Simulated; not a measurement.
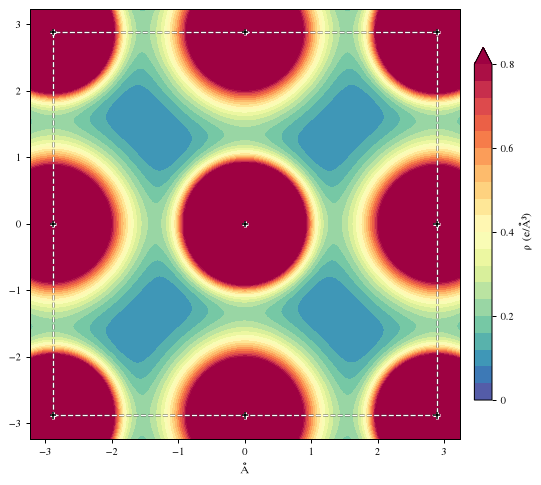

The valence pseudo-density on a plane through atoms (crosses mark nuclei in the plane).

All numbers below come from an electronic-structure code, DFT PBE, scalar-relativistic, plane waves, PAW.

Candidates:
A. CaO, a = 4.83 Å, b = 4.83 Å, c = 4.83 Å, α = 90.00°, β = 90.00°, γ = 90.00°. Space group Fm-3m.
B. W, a = 3.18 Å, b = 3.18 Å, c = 3.18 Å, α = 90.00°, β = 90.00°, γ = 90.00°. Space group Im-3m.
C. YSe, a = 5.77 Å, b = 5.77 Å, c = 5.77 Å, α = 90.00°, β = 90.00°, γ = 90.00°. Space group Fm-3m; computed without spin polarisation.

Q: Which candidate gave the map?

A: Candidate C: YSe on the (100) plane of the conventional cell, which holds Y and Se. Y–Se (2.88 Å): ρ is about 0.23 e/Å³ halfway.

Time and hardware: 3 timed runs behind this took 4 to 24 s of wall time each, on one thread of Intel Xeon 6975P-C (Granite Rapids) or Intel Xeon Platinum 8259CL (Skylake/Cascade Lake). Shared hosts; development build.
